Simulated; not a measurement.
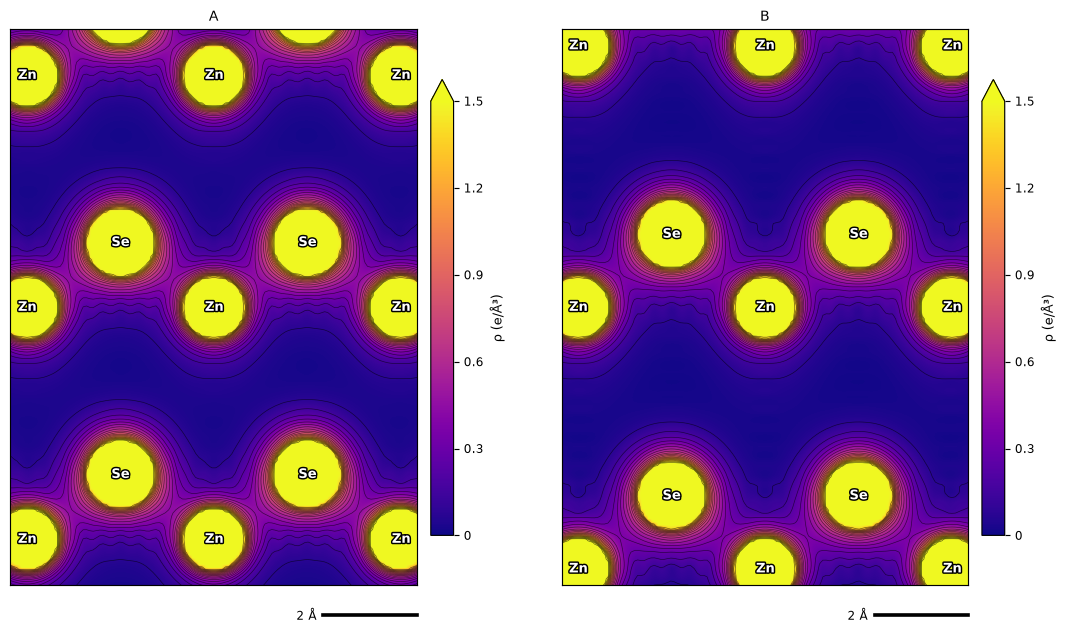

ZnSe. The valence electron density of two cells that differ in size and shape, on the (010) plane of each (indices in the axes of the calculation cell), at one length scale and on one colour scale: B has 22.1 Å³ an atom and A 19.6.

Level of theory: DFT LDA, scalar-relativistic, plane waves, PAW.

The density is the valence pseudo-density of a PAW calculation; it isn't the true density close to the nuclei.

What changes from the larger cell to the smaller?

Answer. From the larger cell to the smaller, the shortest Zn–Se contact goes from 2.53 to 2.42 Å, and the density at its midpoint from 0.4 to 0.47 e/Å³; the pressure goes from −3.6 to 4.9 GPa; the Kohn–Sham gap goes from 1.4 eV to 1.2 eV.

Run times: of two timed runs behind this (LDA single point), the shorter took 12 s of wall time and the longer 14 s, on one thread of Intel Xeon Platinum 8259CL (Skylake/Cascade Lake). Shared hosts; development build.
